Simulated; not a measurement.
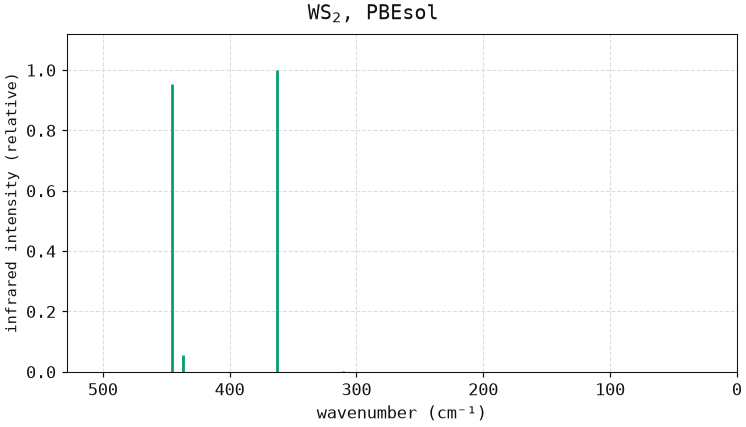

The plot gives the computed infrared spectrum of the zone-centre phonons for WS₂, space group R3m (No. 160). The spectrum is scaled to its strongest line. These are zero-field (TO) frequencies; inactive modes don't show.

Starting cell:
```xyz
3
Lattice="1.5514 0.8957 5.7277 -1.5514 0.8957 5.7277 0.0000 -1.7914 5.7277" Properties=species:S:1:pos:R:3 pbc="T T T"
W     0.0000    0.0000   -0.0106
S     0.0000    0.0000   13.0130
S     0.0000    0.0000    9.8735
```

Method: infrared-active and silent optical phonons at the zone centre of an insulator with atoms at rest in the given cell, intensity summed over the level, zero macroscopic field, imaginary frequencies are negative; PAW. Level: PBEsol, no spin polarisation.

wave cutoff 420 eV; k mesh 12×12×12; occupations fixed; pressure 7 GPa.

Which are the strongest infrared lines?

Answer. The strongest infrared line is at 362.6 cm⁻¹, followed by 445.1 (95 % of it).

Limits of the calculation: a crossing between the sampled k points may be missed; gap may have closed between mesh points.

The PBEsol phonon run behind this took 6.8 min on one thread of Intel Xeon 6975P-C (Granite Rapids), with a peak memory of 1.7 GiB. The command was `dft run input.yaml --threads 1 --pin off --max-ram 3072MiB --backend cpu --events-out ev --progress --plain --runs-dir out`. The host was shared with other jobs. The program was a development build.
